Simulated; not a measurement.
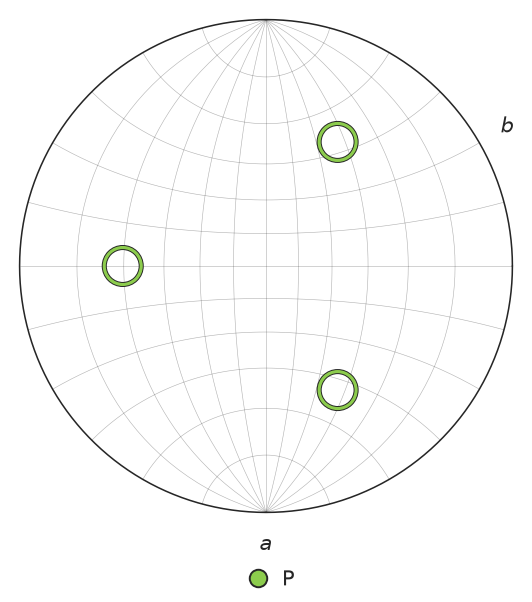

Crystal: P, the input geometry of an electronic-structure calculation (not necessarily at equilibrium). Directions from one phosphorus atom at (1/3, 2/3, 0.894) to its bonded neighbours, in stereographic projection down c (filled: above the plane of the page or in it, open: below). The drawing is computed from the coordinates (standard cell, symmetry found to 0.002 Å).

Neighbours are counted up to 2.48 Å for P.

```
CELL_PARAMETERS angstrom
3.45145 0.00000 0.00000
-1.72573 2.98904 0.00000
0.00000 0.00000 9.38904
ATOMIC_POSITIONS crystal
P 0.33333 0.66667 0.89375
P 0.00000 0.00000 0.77292
P 0.00000 0.00000 0.22708
P 0.66667 0.33333 0.10625
P 0.66667 0.33333 0.56041
P 0.33333 0.66667 0.43959
```

> How many neighbours are there, and at what angles?

3: 3 P at 2.29 Å. Angles between bonds: 98° (3×).

> What is the site's symmetry in the crystal?

Point group 3m (C3v), order 6: one threefold axis, three mirror planes. In R-3m, No. 166, hexagonal axes this is Wyckoff position 6c.

The run behind this (2 atoms in its input) took 49 s of wall time on one thread (processor not recorded). The program was a development build.
